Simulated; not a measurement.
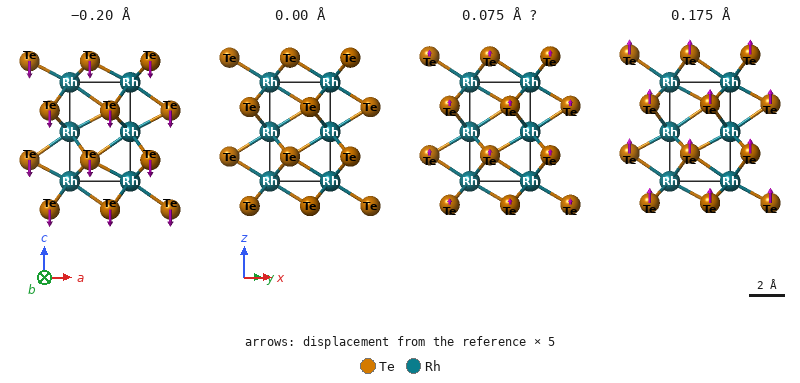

Energy scan for solid TeRh (P6_3/mmc), in which the whole Te sublattice is shifted rigidly, along Cartesian [0 0 1], all else fixed. The picture is a ball-and-stick view of the cell of the calculation, seen along the b axis. Purple arrows: displacements from the reference.

Computed with an electronic-structure code, DFT r2SCAN, scalar-relativistic, plane waves, PAW. (plane-wave cutoff 500 eV; k-point mesh 12 × 12 × 8; occupations gaussian; smearing width 0.15 eV; no spin polarisation). Energies (free energies at the smearing named) are counted from the cell as listed in its source, which wasn't relaxed.

| displacement (Å) | E − E(ref) (meV/cell) |
| --- | --- |
| −0.200 | 154.9 |
| −0.100 | 38.7 |
| 0.000 | 0.0 |
| 0.025 | 2.4 |
| 0.050 | 9.7 |
| 0.075 | ? |
| 0.125 | 60.4 |
| 0.150 | 86.9 |
| 0.175 | 118.3 |

Question: Estimate the missing energy from the other rows, and compare with the calculation.

Answer: A straight line between the two neighbours gives 26.6 meV/cell. A cubic through the four nearest rows (0.025, 0.050, 0.125, 0.150) gives, with Lagrange weights, (−0.3000)(2.4) + (1.0000)(9.7) + (0.5000)(60.4) + (−0.2000)(86.9) = 21.8 meV/cell. The calculation gives 21.8 meV/cell, so the cubic is right to the digits shown and the straight line 4.8 meV/cell too high, as the curve bends upwards here.

The whole profile:

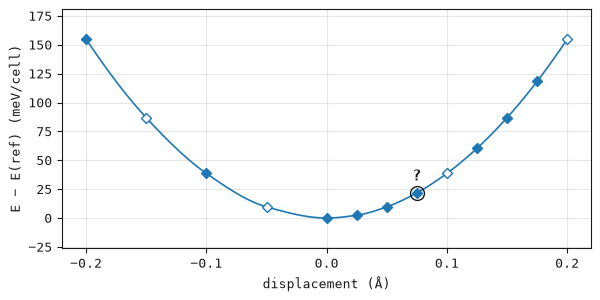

Cost: 9 of the runs behind this (r2SCAN single point; inputs of 4 atoms) needed 45 s to 1.7 min of wall time each (median 76 s), on one thread of Arm Neoverse V1. Launch command: `dft run input.yaml --threads 1 --pin off --max-ram 2560MiB --backend cpu --events-out ev --progress --plain --runs-dir out`. The hosts were shared, so the times are rough. The program was a development build.
